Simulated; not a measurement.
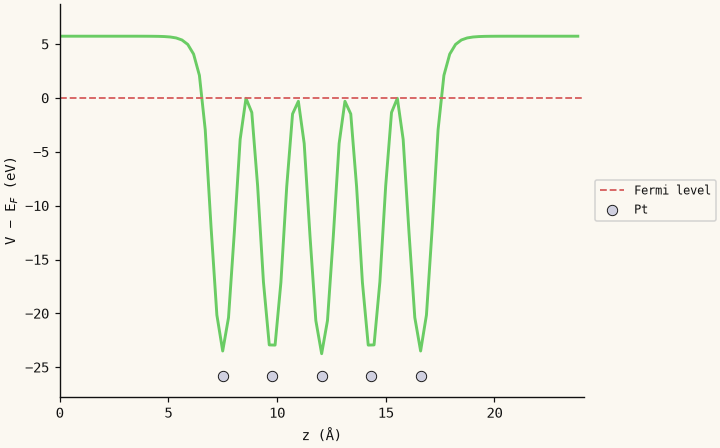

What does the plot show?

Plane-averaged electrostatic potential energy of an electron across the slab; circles at the bottom mark the heights of the atoms. System: a (111) slab cut from Pt (Fm-3m), unrelaxed, 5 atoms in the cell. Level of theory: DFT r2SCAN, scalar-relativistic, plane waves, PAW, no spin polarisation, 15×15×1 k mesh, Gaussian smearing of 0.1 eV.

The work function is 5.73 eV, the same on both faces. The two vacuum levels agree, so the slab has no net dipole along its normal. The outermost atoms are 9.1 Å apart, which leaves 15.0 Å of vacuum in a cell 24.1 Å high.

Spin-orbit coupling is left out, which matters for Pt.

Run time: the r2SCAN single point behind this (5 atoms in its input) took 58 s (wall time) on one thread of Intel Xeon at 2.7 GHz, with a peak memory of 0.87 GiB. The host was shared, and the program was a development build.
